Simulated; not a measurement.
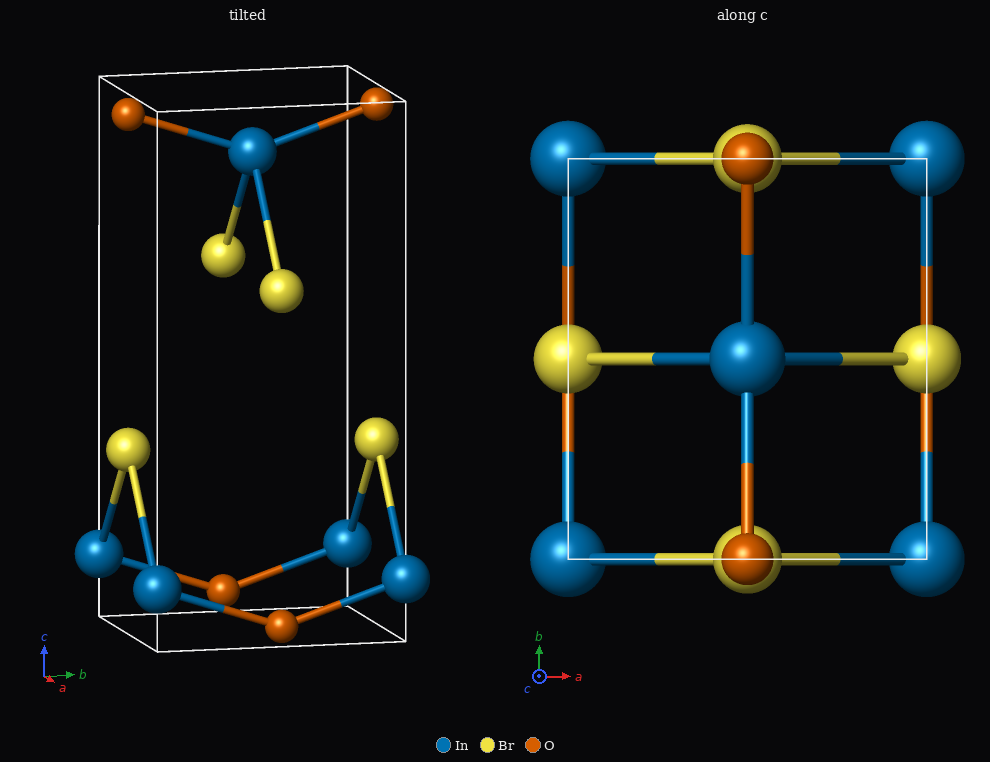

Structure drawing (ball-and-stick), viewed slightly off an axis and along the c axis. The box is the conventional unit cell; atoms on or close to its faces, edges and corners are drawn wherever they repeat. Cell: a = 3.66 Å, b = 4.09 Å, c = 8.71 Å, α = 90.00°, β = 90.00°, γ = 90.00°.

It goes back to a structure listed in the Materials Project. Earlier steps of the study may have refined or changed the cell and positions. An electronic-structure calculation with the program was run on it.

**Characterise what is shown.**

The stoichiometry is InBrO. The atoms follow space group Pmmn (No. 59); the Bravais lattice is primitive orthorhombic. There are 6 atoms in the cell: 2 In, 2 Br, 2 O. Each In atom has four O and two Br (about 2.2 to 2.3 Å to O, 2.7 Å to Br) around it. Each Br atom is coordinated by two In in a bent arrangement at about 2.7 Å. O is linked to four In at about 2.2 to 2.3 Å. The contacts within bonding distance build InBrO layers parallel to (001).

Method used: unnamed code, DFT PBE+D3(BJ), scalar-relativistic, plane waves, PAW. It ran with 420 eV cutoff, Brillouin-zone sampling on an 8×8×4 mesh, Gaussian smearing of 0.02 eV, no spin polarisation.

**What does the calculation say: metal or gapped?**

A semiconductor at this level, with a gap of 2.07 eV, indirect.

**What does a Bader analysis give?**

In +1.71 e; Br -0.49 e; O -1.22 e.

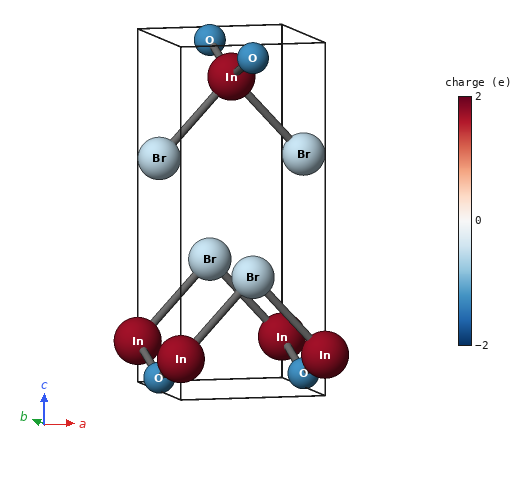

The atoms coloured by those charges. The run's cell of 6 atoms is drawn.

**Does this geometry sit at a stationary point of the energy?**

Yes. All forces vanish to within 0.01 eV/Å. The pressure is 0.0 GPa, close to zero.

Timing: the PBE+D3(BJ) single point behind this (6 atoms in its input) took 2.8 min of wall time on one thread of Intel Xeon Platinum 8259CL (Skylake/Cascade Lake). Launch command: `dft run input.yaml --threads 1 --pin off --max-ram 2560MiB --backend cpu --events-out ev --progress --plain --runs-dir out`. The host was shared, and the program was a development build.
